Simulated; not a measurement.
```xyz
6
Lattice="4.2866 0.0000 0.0000 0.0000 0.0000 -2.7284 0.0000 4.2866 0.0000" Properties=species:S:1:pos:R:3 pbc="T T T"
Mo    2.1433    2.1433    0.0000
Mo    0.0000    0.0000    0.0000
N     3.8035    1.6269   -1.3642
N     0.4831    2.6264   -1.3642
N     1.6602    0.4831   -1.3642
N     2.6264    3.8035   -1.3642
```

Space group Pm; a structure from a database of computed crystals, not necessarily the ambient phase; changed on purpose from its base cell (atom 3 (N) moved -0.033 A along Cartesian [0 1 0]); not relaxed (largest force 1.0 eV/Å); computed without spin polarisation.

The calculation used DFT PBEsol, scalar-relativistic, plane waves, PAW.

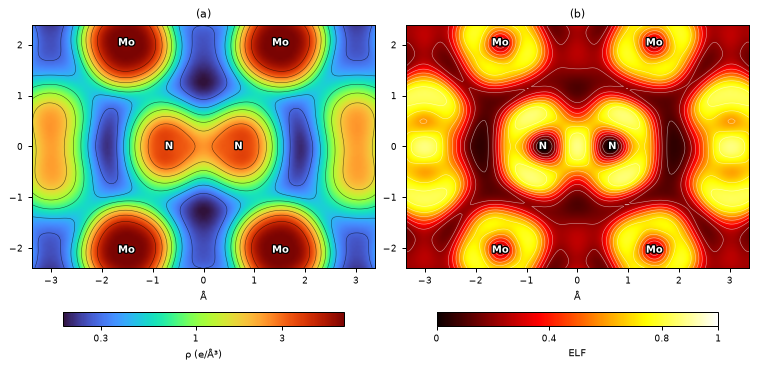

MoN2. (a) valence charge density (pseudo); (b) electron localisation function on the (111) plane of the conventional cell.

In a PAW calculation such maps are meaningful between the atoms, not at the nuclei.

Q: Interpret the plot.

A:
- The plane passes through Mo and N nuclei.
- Atoms just off the plane (N, 0.5 Å away) can leave unmarked features too.
- N–N (1.37 Å): the density is about 2.4 e/Å³ at the midpoint; the ELF peaks at about 0.90 between the atoms.
- Mo–N (2.20 Å): ρ at the midpoint is about 0.59 e/Å³; the ELF peaks at about 0.85 in the valence shell of N, 0.7 Å from its nucleus, and is about 0.20 at the midpoint.
- Between the atoms the lowest density in this plane is 0.18 e/Å³.
- The features right at Mo lie inside the PAW spheres, where the map follows smoothed inner orbitals and isn't to be read closely.

Q: Does the calculation give a band gap?

A: It has no gap at the Fermi level in this calculation; for some compounds with open d or f shells that is a failure of the functional, or of the magnetic order tried, and not a property.

The PBEsol single point behind this (6 atoms in its input) took 2.4 min on one thread of Arm Neoverse V1, with a peak memory of 1.1 GiB. Command: `dft run input.yaml --threads 1 --pin off --max-ram 2560MiB --backend cpu --events-out ev --progress --plain --runs-dir out`. The host was shared, and the program was a development build.
